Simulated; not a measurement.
System: ZnO, space group P6_3mc (No. 186).

The given structure:
```
CELL_PARAMETERS angstrom
3.31897 0.00000 0.00000
-1.65949 2.87432 0.00000
0.00000 0.00000 5.35179
ATOMIC_POSITIONS crystal
Zn 0.33333 0.66667 0.00145
Zn 0.66667 0.33333 0.50145
O 0.33333 0.66667 0.38065
O 0.66667 0.33333 0.88065
```

One of the inputs:
```
crystal:
  lattice:
    - [3.3189739864, 0.0, 0.0]
    - [-1.6594869932, 2.8743157867, 0.0]
    - [0.0, 0.0, 5.3517897348]
  atoms:
    - { symbol: Zn, position: [0.3333333333, 0.6666666667, 0.0014489168] }
    - { symbol: Zn, position: [0.6666666667, 0.3333333333, 0.5014489168] }
    - { symbol: O, position: [0.3333333333, 0.6666666667, 0.3806510832] }
    - { symbol: O, position: [0.6666666667, 0.3333333333, 0.8806510832] }
basis:
  ecutwfc: 420
  ecutrho_ratio: 4
kpoints:
  mp_grid: { grid: [8, 8, 6] }
hamiltonian:
  xc: rpbe
scf:
  occupations: { method: gaussian, width: 0.05 }
output:
  forces: true
  stress: true
  eigenvalues: true
relax:
  f_tol: 0.01
  max_steps: 40
  cell: { stress_tol: 0.1, fix: [volume] }
```

Command:
```bash
dft run input.yaml --threads 4 --pin off --max-ram 8192MiB --backend cpu --events-out ev --progress --plain --runs-dir out
```

Computed with an electronic-structure code: plane-wave density functional theory, PAW datasets, Gaussian smearing 0.05 eV: equation of state, the given zero-pressure cell scaled in volume with shape and atoms relaxed (as far as symmetry leaves them free). Level: RPBE, no spin polarisation. The state reached is without moments.

```
                setting   value
exact exchange fraction       0
          fraction rule   fixed
     exchange screening   0 1/Å
            wave cutoff  420 eV
                 k mesh   8×8×6
```

V(given) is 12.76 Å³/atom.

What does the calculation give for the energy above the given cell and pressure against V/V(given)? The V/V(given) takes the values 0.96, 0.98, 1.00, 1.02, 1.04.

The energy above the given cell is 7.93 meV/atom at V/V(given) 0.96 and 6.96 meV/atom at 1.04; the lowest computed point is at V/V(given) 1.00 (0.00 meV/atom), and no other minimum shows. The pressure falls from 5.19 GPa at V/V(given) 0.96 to −4.18 GPa at 1.04, and changes sign near 1.00. The bulk modulus is 116 GPa. The bulk modulus pressure slope is 3.89. The gap on the k mesh is 0.8 eV.

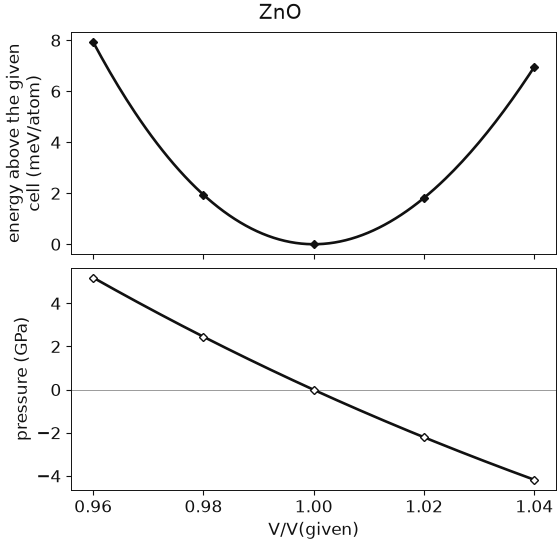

Time and hardware: 5 of the runs behind this (RPBE fixed-volume relaxation; inputs of 4 atoms) needed 2.8 to 3 s of wall time each (median 2.9 s), on 4 threads of Arm Neoverse V2. The hosts were shared with other jobs. The program was a development build.
